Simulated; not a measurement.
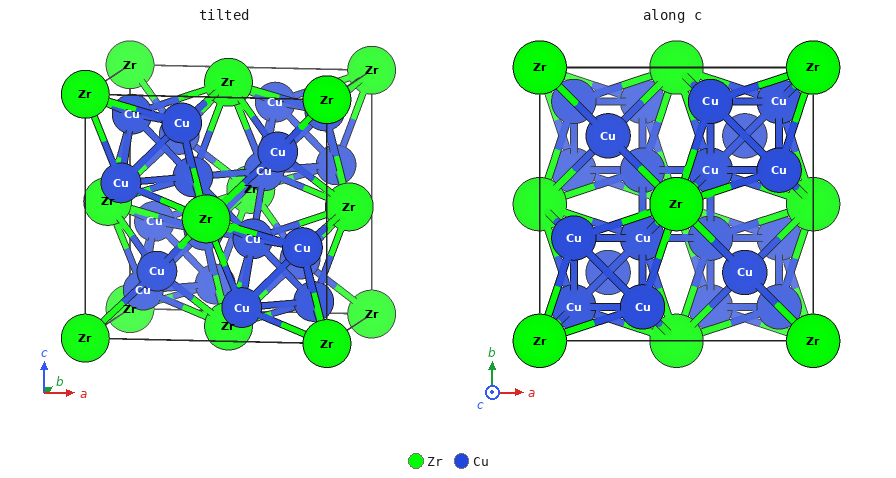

An orthographic ball-and-stick view of the structure, slightly off an axis and along the c axis. One conventional unit cell is framed, with atoms on its boundary repeated. Cell: a = 6.79 Å, b = 6.79 Å, c = 6.79 Å, α = 90.00°, β = 90.00°, γ = 90.00°.

Origin of the cell: a structure as deposited in the Crystallography Open Database. Earlier steps of the study, as a rule a relaxation of our own, may have changed the cell and positions, so they can lie some per cent off the listed ones. It was run through an electronic-structure code as a DFT input.

Q: What can be read from this drawing?

A: Formula: ZrCu₅. It takes space group F-43m (No. 216) on a face-centred cubic lattice. The cell comprises 4 formula units: 4 Zr, 20 Cu. The neighbours of Zr are 16 Cu at about 2.8 to 2.9 Å. Some metal-metal contacts may not be counted. The bonds build a three-dimensional framework.

Level of theory: DFT PBEsol, scalar-relativistic, plane waves, PAW. Settings were wavefunction cutoff 420 eV, k-points about 0.16 Å⁻¹ apart, Gaussian smearing of 0.1 eV, no spin polarisation.

Q: What is the electronic character?

A: No gap: in this calculation bands cross the Fermi level.

Q: State the Bader charges by element.

A: Zr +1.52 e; Cu -0.33 to -0.20 e.

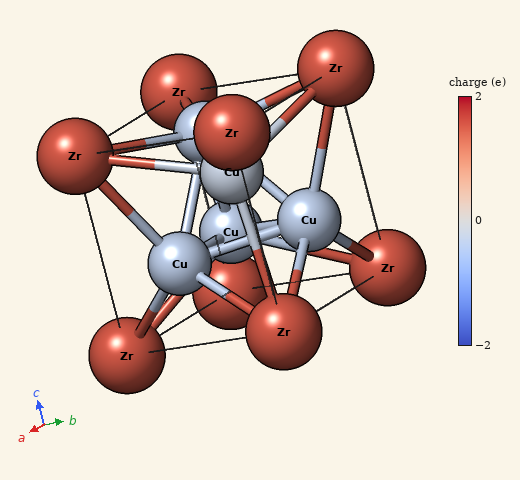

The atoms coloured by those charges. The run's cell of 6 atoms is drawn, so axes and origin can differ from the first picture.

Q: Is this an equilibrium geometry for the method given?

A: Yes. The largest force is 0.01 eV/Å. The pressure is 0.0 GPa, close to zero.

Timing: a run of the PBEsol single point behind this (6 atoms in its input) took 2.6 min on one thread of Arm Neoverse V2, with a peak memory of 0.63 GiB. Command: `dft run input.yaml --threads 1 --pin off --max-ram 2560MiB --backend cpu --events-out ev --progress --plain --runs-dir out`. The host was shared with other jobs. The program was a development build.
